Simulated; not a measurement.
# KBr (Fm-3m): a series of runs

One crystal, KBr, is run at these levels: PBEsol, r2SCAN50, r2SCAN+rVV10; tasks: single point.

Program: an electronic-structure code. These are calculated values, not measurements. Logs are shortened: lines on timing, memory, paths and dates and some standing lists are left out, and cuts for length are marked.

### 1 Starting point

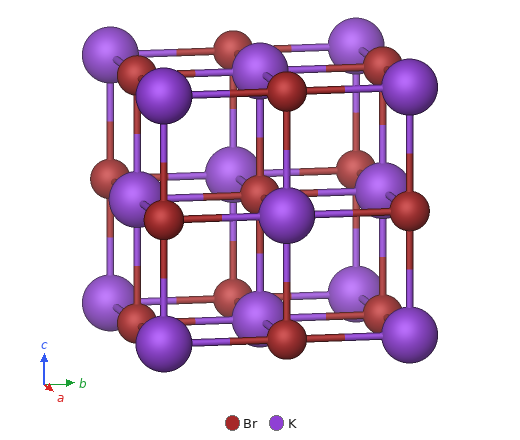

The structure, seen slightly off an axis (bromine red, potassium purple).

### 2 Single point, PBEsol, spin-orbit coupling, no magnetisation (cell strained at random at fixed volume)

input.yaml

```yaml
crystal:
  lattice:
    - [-0.000931, 3.312982, 3.284596]
    - [3.2315, 0.027083, 3.256582]
    - [3.316113, 3.369582, -0.05753]
  atoms:
    - { symbol: Br, position: [0.5, 0.5, 0.5] }
    - { symbol: K, position: [0.0, 0.0, 0.0] }
hamiltonian:
  xc: pbesol
  pseudopotentials: { kind: paw_fr, core: large }
magnetization:
  noncollinear: true
  spin_orbit: true
kpoints:
  mp_grid: { grid: [7, 7, 7] }
scf:
  occupations: { method: methfessel_paxton, width: 0.1 }
output:
  forces: true
  stress: true
  eigenvalues: true
  write_density: true
  write_potential: true
  elf: true
  volumetric_format: npy
```

Potentials or basis: built-in PAW.

Run with:

```sh
$ dft run input.yaml --threads 1 --pin off --max-ram 2560MiB --backend cpu --events-out ev --progress --plain --runs-dir out
```

The log of the run:

```text
Warning: of Br, K the run reads no dataset of the core that `hamiltonian.pseudopotentials.core` asks for: this build lists none beside the file that it uses, or the input names that file
Warning: RAYON_NUM_THREADS=1 ignored (pool sized by the plan → 1); use --threads N
Engine: dft, x86_64-unknown-linux-gnu
Pseudopotentials: kind: paw_fr
Pseudopotential: Br, paw_fr, valence charge 7, recommended cutoff 420 eV (normal), Br.paw#standard-fr
Pseudopotential: K, paw_fr, valence charge 9, recommended cutoff 420 eV (normal), K.paw#standard-fr
Functional definition: PBEsol
  exchange = pbesol_x
  correlation = pbesol_c
non-collinear run that drives no moment, with spin-orbit: no starting moment large enough to seed its density (crystal.atoms[].spin), no starting occupations that ask for one, no magnetisation constraint and no magnetic field, so the semilocal B_xc is pinned to zero
Crystal: 2 atoms, lattice volume = 71.874 Å³
Basis set: ecut = 420 eV, 1411 PW (Γ), exchange–correlation on 64×64×64 points (8 copies of the dense FFT grid, shifted against one another)
Bands: 24, of which v1, the nominal top of the filled ones, is band 16 counted from 1 (15 counted from 0)
Symmetry: 2 space group operations + 2 with time reversal
Magnetic group: BNS 2.5 (UNI 5), of the structure as read, at distance tolerance 4.2e-5 Å
k-points: 172 of 343
Projection manifold: j_resolved (fully-relativistic pseudo-atomic orbitals)
Non-local potential: Br, projectors of the file, l = 0: 2, l = 1: 4, l = 2: 4
Non-local potential: K, projectors of the file, l = 0: 3, l = 1: 4, l = 2: 4
PAW form: soft (Blöchl's): semilocal exchange-correlation on the pseudo side does not see the compensation charge
PAW frozen core: Br, regenerated for the run's functional, and the local potential with it (the file was generated under x = pbe(κ = 0.804, μ = 0.2195149727645171), c = pbe(β = 0.06672455060314922))
PAW frozen core: K, regenerated for the run's functional, and the local potential with it (the file was generated under x = pbe(κ = 0.804, μ = 0.2195149727645171), c = pbe(β = 0.06672455060314922))
PAW one-centre angular grid: Br, 110 points (default); XC on 64 Gauss nodes
PAW one-centre angular grid: K, 110 points (default); XC on 64 Gauss nodes
Initial density: superposition of atomic densities (chi_scale 0.1, normalization cell, long waves kept (reshape's long-wave potential 0.00 eV rms))
Initial wavefunctions: pseudopotential atomic-orbital guess
Functional: x = pbesol(κ = 0.804, μ = 0.12345679012345678), c = pbesol(β = 0.046)
SCF iter   1: F=—  HF=-4256.995998 eV  |F-HF|=—  |Δ(HF+E_count)|=         —  Δρ=3.46e-2  dr2=1.47e0  dr2_m=0.00e0 (ungated)  ethr=3.10e-3  |M|=0.00e0 ∫|m|=0.00e0 μB  |m|>n=0.0e0 m-floor=0.0e0 τ_xc=0.0e0  β_m=0.30  ⟨swp⟩=8.9  Hψ=13216  notcnv=0
preconditioner: auto → none  [insulator: Δε(μ)=3.059 eV  Ē_g=14.640 eV  σ=0.100 eV  W_gap=1.00  n_scr=14 (ndim 8)  ℏωp=16.4 eV  f_vac=0.000  D(μ)=-0.00/eV (n_scr^D=0)  ε∞_Penn≈2.3]
SCF iter   2: F=—  HF=-4256.452524 eV  |F-HF|=—  |Δ(HF+E_count)|=   5.43e-1  S|Δr|=    0.00e0  Δρ=1.39e-2  dr2=2.61e-1  dr2_m=0.00e0 (ungated)  ethr=3.10e-3  |M|=0.00e0 ∫|m|=0.00e0 μB  |m|>n=0.0e0 m-floor=0.0e0 τ_xc=0.0e0  β_m=0.40  ⟨swp⟩=3.0  Hψ=4448  notcnv=0  defer=678
SCF iter   3: F=—  HF=-4256.348698 eV  |F-HF|=—  |Δ(HF+E_count)|=   1.04e-1  S|Δr|=    0.00e0  Δρ=4.15e-3  dr2=1.55e-2  dr2_m=0.00e0 (ungated)  ethr=1.63e-3  |M|=0.00e0 ∫|m|=0.00e0 μB  |m|>n=0.0e0 m-floor=0.0e0 τ_xc=0.0e0  β_m=0.55  ⟨swp⟩=2.9  Hψ=3614  notcnv=0  defer=678
SCF iter   4: F=—  HF=-4256.352687 eV  |F-HF|=—  |Δ(HF+E_count)|=   3.99e-3  S|Δr|=    0.00e0  Δρ=1.13e-3  dr2=1.01e-3  dr2_m=0.00e0 (ungated)  ethr=9.71e-5  |M|=0.00e0 ∫|m|=0.00e0 μB  |m|>n=0.0e0 m-floor=0.0e0 τ_xc=0.0e0  β_m=0.63  ⟨swp⟩=3.0  Hψ=3445  notcnv=0  defer=678
SCF iter   5: F=—  HF=-4256.353500 eV  |F-HF|=—  |Δ(HF+E_count)|=   8.13e-4  S|Δr|=    0.00e0  Δρ=1.48e-4  dr2=2.05e-5  dr2_m=0.00e0 (ungated)  ethr=6.34e-6  |M|=0.00e0 ∫|m|=0.00e0 μB  |m|>n=0.0e0 m-floor=0.0e0 τ_xc=0.0e0  β_m=0.81  ⟨swp⟩=2.4  Hψ=2929  notcnv=0  defer=678
SCF iter   6: F=—  HF=-4256.353589 eV  |F-HF|=—  |Δ(HF+E_count)|=   8.86e-5  S|Δr|=    0.00e0  Δρ=1.28e-5  dr2=1.54e-7  dr2_m=0.00e0 (ungated)  ethr=1.28e-7  |M|=0.00e0 ∫|m|=0.00e0 μB  |m|>n=0.0e0 m-floor=0.0e0 τ_xc=0.0e0  β_m=0.90  ⟨swp⟩=2.2  Hψ=3308  notcnv=0  defer=678
SCF iter   7: F=-4256.353589 eV  HF=-4256.353589 eV  |F-HF|=3.65e-9  |Δ(HF+E_count)|=   9.56e-9  S|Δr|=    0.00e0  Δρ=2.25e-6  dr2=6.21e-9  dr2_m=0.00e0 (ungated)  ethr=6.25e-10  |M|=0.00e0 ∫|m|=0.00e0 μB  |m|>n=0.0e0 m-floor=0.0e0 τ_xc=0.0e0  ⟨swp⟩=17.3  Hψ=18055  notcnv=0
SCF 1 converged in 7 iterations: F = -4256.353589 eV  dr2 = 6.21e-9
SCF converged after 7 iterations
Stability not checked: this state was not tested for a lower state beside it, because cold or Methfessel-Paxton smearing, or corrected tetrahedra, fill the levels in a way that the test cannot read (fill_not_monotonic; see scf.lower_state_search)
Magnetization: |M| = 0.0000 μB,  M = (+0.0000, +0.0000, +0.0000) μB
Absolute magnetization: 0.0000 μB (∫|m|)
  site 0: m = (+0.0000, +0.0000, +0.0000) μB, |m| = 0.0000 μB  (R = 1.35 Å)
  site 1: m = (+0.0000, +0.0000, +0.0000) μB, |m| = 0.0000 μB  (R = 1.35 Å)
Free energy (F): -4256.353589 eV
Harris-Foulkes:  -4256.353589 eV  (|F-HF|=3.65e-9)
Internal energy: -4256.353589 eV  (E = F + TS)
E sigma→0 (E₀):  -4256.353589 eV
Fermi energy:    3.214722 eV
Step filling:    the computed levels leave a gap of 4.0879 eV = 40.9 smearing widths at the electron count; against every level under it full and every level over it empty, smearing changes F+E_penalty+E_count by +5.95e-183 meV and its σ→0 estimate by -1.24e-180 meV
--- Per-component energies (eV) ---
  E_band       = -134.146439
  E_kinetic    = 387.865588
  E_local      = -839.003575  (includes V_loc(G=0)·N_el)
  E_nonlocal   = 84.053701
  E_hartree    = 271.125138
  E_xc         = -395.658814
  E_vxc        = -268.341019  (∫ρ·V_xc dr)
  E_paw        = -2964.942989  (= ΣΔE_a)
  E_vpaw       = -40.972063  (= ΣTr[D̂ρ^β])
  E_aug_tail   = -0.000004  (compensation charges beyond the density's cutoff)
  E_ewald      = -799.993291
  E_core_change = 0.200658  (= ΣΔE_core)
  E_smearing   = 0.000000  (= −TS)
  E_closure    = 0.000000  (closes the sum)
  Σ components = -4256.353589   (vs F -4256.353589, Δ=0.00e0)
--- Forces (eV/Å), atoms counted from 1 ---
  atom   1  Br     0.00000000     0.00000000     0.00000000
  atom   2  K      0.00000000     0.00000000     0.00000000
  max |Σ_I F_I| component: 0.00e0 eV/Å
--- Stress (GPa, compression-positive) ---
       -0.096897      -0.133604       0.138451
       -0.133604      -0.550976       0.055005
        0.138451       0.055005      -0.324256
  P = ⅓ Tr σ = -0.3240 GPa (-3.240 kbar)
--- Band table (eV; the first three rows and the last of 172) ---
  k-point 0: bands = ["-26.6307", "-26.6307", "-11.3223", "-11.3223", "-10.3552", "-10.3552", "-10.0891", "-10.0891", "-10.0877", "-10.0877", "0.6427", "0.6427", "1.1211", "1.1211", "1.1707", "1.1707", "5.2587", "5.2587", "8.3555", "8.3555", "8.5217", "8.5217", "8.6702", "8.6702"]
  k-point 1: bands = ["-26.6298", "-26.6298", "-11.3610", "-11.3610", "-10.3383", "-10.3383", "-10.0899", "-10.0899", "-10.0536", "-10.0536", "0.4808", "0.4808", "0.9415", "0.9415", "1.1033", "1.1033", "5.7536", "5.7536", "8.2697", "8.2697", "8.7533", "8.7533", "8.8989", "8.8989"]
  k-point 2: bands = ["-26.6276", "-26.6276", "-11.4379", "-11.4379", "-10.3158", "-10.3158", "-10.0919", "-10.0919", "-9.9707", "-9.9707", "0.0691", "0.0691", "0.7141", "0.7141", "0.9622", "0.9622", "6.7451", "6.7451", "8.3610", "8.3610", "9.3924", "9.3924", "9.5278", "9.5278"]
  k-point 171: bands = ["-26.6244", "-26.6244", "-11.4446", "-11.4446", "-10.3213", "-10.3213", "-10.1050", "-10.1050", "-9.9482", "-9.9482", "-0.1794", "-0.1794", "0.4992", "0.4992", "0.7491", "0.7491", "7.6314", "7.6314", "8.9099", "8.9099", "10.1695", "10.1695", "10.4007", "10.4007"]
```

It took 27 s on 1 thread of Intel Xeon 6975P-C (Granite Rapids), shared host; peak memory 0.75 GiB.

What came out:

```
Free energy            : -4256.3536 eV
Pressure               : -0.3 GPa
Band gap on the k mesh : 4.09 eV, direct
```

Stress tensor (GPa, compression positive):
```
-0.10 -0.13  0.14
-0.13 -0.55  0.06
 0.14  0.06 -0.32
```

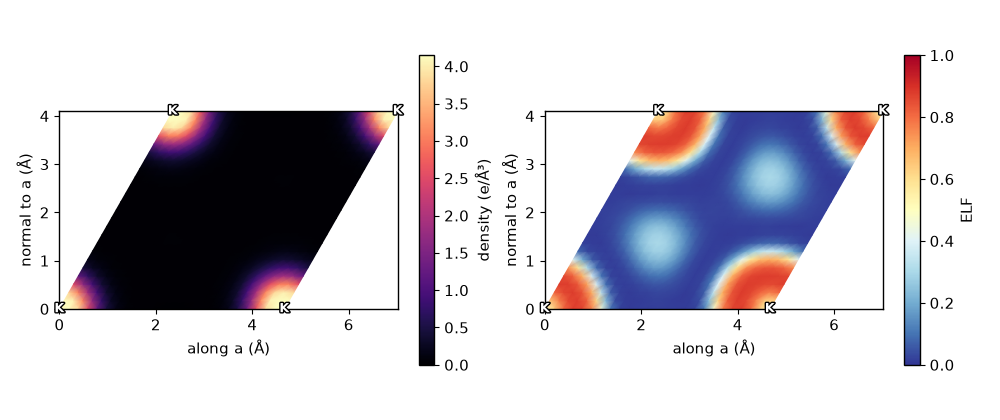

Density (left) and ELF (right) in the ac plane at y = 0.000 (fractional), which holds K. Only atoms in the plane are labelled. Both are smooth PAW fields of the valence electrons: close to the nuclei they are not physical.

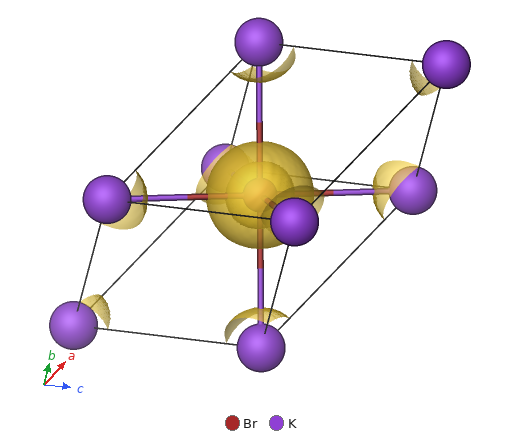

Surface of ELF = 0.83, just under the lower of the main maxima, in one cell; it is cut at the cell's faces.

ELF peaks at 0.89 in the shell around Br, 0.9 Å from Br.

Caveat: odd divisions of the mesh miss points on the zone boundary, where band edges often lie, so the gap on the mesh can be too wide.

### 3 Single point, r2SCAN50, spin-orbit coupling, no magnetisation

input.yaml

```yaml
crystal:
  lattice: { a: 6.6, b: 6.6, c: 6.6, alpha: 90.0, beta: 90.0, gamma: 90.0 }
  space_group: 225
  reduce_to_primitive: true
  atoms:
    - { symbol: Br, wyckoff: "4b", position: [0.5, 0.0, 0.0] }
    - { symbol: K, wyckoff: "4a", position: [0.0, 0.0, 0.0] }
hamiltonian:
  xc: r2scan50
  pseudopotentials: { kind: paw_fr }
magnetization:
  noncollinear: true
  spin_orbit: true
kpoints:
  mp_grid: { grid: [4, 4, 4] }
scf:
  occupations: { method: fixed }
output:
  forces: true
  stress: true
  eigenvalues: true
```

Potentials or basis: built-in PAW.

Run with:

```sh
$ dft run input.yaml --threads 1 --pin off --max-ram 2560MiB --backend cpu --events-out ev --progress --plain --runs-dir out
```

It took 73 s on 1 thread of Intel Xeon 6975P-C (Granite Rapids), shared host; peak memory 1.8 GiB.

The run converged. Its results:

- Free energy: -4334.1110 eV
- Pressure: -0.1 GPa
- Band gap on the k mesh: 8.06 eV, direct

Levels at points of the mesh, in eV from the valence-band top:
| k point | band 12 | band 13 | band 14 | band 15 | band 16 | band 17 | band 18 | band 19 | band 20 | band 21 |
| --- | --- | --- | --- | --- | --- | --- | --- | --- | --- | --- |
| (0.00, 0.00, 0.00) | -0.56 | 0.00 | 0.00 | 0.00 | 0.00 | 8.06 | 8.06 | 11.71 | 11.71 | 11.72 |
| (0.00, 0.00, -0.50) | -1.60 | -0.69 | -0.69 | -0.39 | -0.39 | 10.19 | 10.19 | 12.31 | 12.31 | 14.11 |
| (0.00, -0.50, -0.50) | -1.25 | -0.62 | -0.62 | -0.36 | -0.36 | 9.54 | 9.54 | 11.21 | 11.21 | 13.38 |

Caveat: the thresholds are loose for stress.

### 4 Single point, r2SCAN+rVV10, non-collinear spin, ferromagnetic start (volume scaled by 0.92)

input.yaml

```yaml
crystal:
  lattice:
    - [0.0, 3.2095431265, 3.2095431265]
    - [3.2095431265, 0.0, 3.2095431265]
    - [3.2095431265, 3.2095431265, 0.0]
  atoms:
    - { symbol: Br, position: [0.5, 0.5, 0.5], spin: 0.501, spin_axis: [0.289, 0.289, 0.289] }
    - { symbol: K, position: [0.0, 0.0, 0.0] }
hamiltonian:
  xc: r2scan
  pseudopotentials: { kind: paw, xc_functional: lda, accuracy: standard }
  dispersion: rvv10
magnetization:
  noncollinear: true
  spin_orbit: false
kpoints:
  mp_grid: { grid: [7, 7, 7] }
scf:
  occupations: { method: fixed }
output:
  forces: true
  stress: true
  eigenvalues: true
```

Potentials or basis: JTH PAW LDA.

Run with:

```sh
$ dft run input.yaml --threads 1 --pin off --max-ram 2560MiB --backend cpu --events-out ev --progress --plain --runs-dir out
```

Wall time 44 s (1 thread of Intel Xeon 6975P-C (Granite Rapids), shared host); peak memory 0.92 GiB.

It converged, with:

* Free energy: -4330.8188 eV
* Pressure: 1.2 GPa
* Band gap on the k mesh: 5.22 eV, direct
* Net moment: 0.00 μB per cell
* Absolute moment: 0.00 μB per cell

Levels at points of the mesh, in eV from the valence-band top:
| k point | band 12 | band 13 | band 14 | band 15 | band 16 | band 17 | band 18 | band 19 | band 20 | band 21 |
| --- | --- | --- | --- | --- | --- | --- | --- | --- | --- | --- |
| (0.00, 0.00, 0.00) | 0.00 | 0.00 | 0.00 | 0.00 | 0.00 | 5.22 | 5.22 | 8.18 | 8.18 | 8.18 |

Moments on the atoms (μB; x, y, z):
```
Br  0.00 0.00 0.00
K   0.00 0.00 0.00
```

Caveat: odd divisions of the mesh miss points on the zone boundary, where band edges often lie, so the gap on the mesh can be too wide; the starting moments weren't kept.

### 5 Summary

```tsv
level	potentials or basis	spin	cell	k mesh	cutoff (eV)	smearing	gap on the mesh (eV)	pressure (GPa)
PBEsol	built-in PAW	SOC, no magnetisation	cell strained at random at fixed volume	7 × 7 × 7	420	methfessel-paxton 0.1 eV	4.09	-0.3
r2SCAN50	built-in PAW	SOC, no magnetisation	as given	4 × 4 × 4	500	fixed	8.06	-0.1
r2SCAN+rVV10	JTH PAW LDA	non-collinear, ferromagnetic start	volume scaled by 0.92	7 × 7 × 7	690	fixed	5.22	1.2
```

Alike in all rows: task single point.

Caveats: odd divisions of the mesh miss points on the zone boundary, where band edges often lie, so the gap on the mesh can be too wide (some runs); the thresholds are loose for stress (some runs); the starting moments weren't kept (some runs).

Absolute energies hang on the potentials; compare differences alone.
